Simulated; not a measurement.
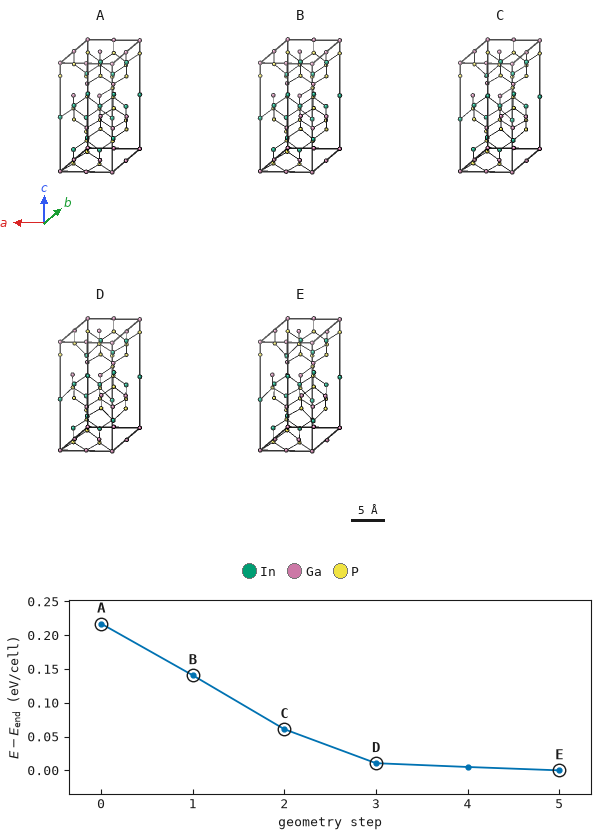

Frames of a relaxation of a defect cell of composition In$_{4}$Ga$_{4}$P$_{7}$, marked on the history of the run. Style: ball-and-stick. Shown: the conventional cell (3 times the calculation's cell) (origin shifted), from a free direction. Lengths and directions refer to the drawn axes.

Case: P vacancy, atoms relaxed.

The calculation used DFT PBE, scalar-relativistic, plane waves, PAW. Settings: plane-wave cutoff 420 eV; k-point mesh 6 × 6 × 4; occupations gaussian; smearing width 0.05 eV; no spin polarisation; atoms relaxed in a fixed cell; force threshold 0.02 eV/Å; at most 50 steps.

### What happens along the run?

The run was cut off at its time limit before it had confirmed the relaxation, so the last structure need not be the relaxed one. After 5 geometry steps the energy has fallen by 0.217 eV per cell of the calculation. The largest force component goes from 0.52 to 0.033 eV/Å. The atom that moves furthest is an In atom (0.64 Å along −c). Largest moves by element: In 0.64 Å, Ga 0.20 Å, P 0.16 Å. The lattice vectors keep their values. Among the contacts that change: In–P 2.526 → 2.698 Å, Ga–P 2.454 → 2.417 Å, In–P 2.576 → 2.614 Å, Ga–P 2.378 → 2.355 Å. Among the angles between lasting bonds that change: P–In–P 106.7° → 89.3°, In–P–Ga 112.1° → 124.5°, Ga–P–Ga 111.3° → 100.1°. From step 0 to 1: an In atom moves most (0.17 Å), energy −76.5 meV per cell of the calculation. From step 1 to 2: an In atom moves most (0.20 Å), energy −79.8 meV per cell of the calculation. From step 2 to 3: an In atom moves most (0.20 Å), energy −50.3 meV per cell of the calculation. From step 3 to 5: an In atom moves most (0.08 Å), energy −10.6 meV per cell of the calculation.

Limits of the set-up: the periodic images lie only 8.1 Å apart, so the values are limited by the cell's size.

The PBE relaxation behind this (15 atoms in its input) was stopped at its time limit after 5.5 min of wall time on 4 threads of Intel Xeon Platinum 8375C (Ice Lake), with a peak memory of 1.7 GiB. The command was `dft run input.yaml --threads 4 --pin off --max-ram 9216MiB --backend cpu --events-out ev --progress --plain --runs-dir out`. The host was shared, and the program was a development build.
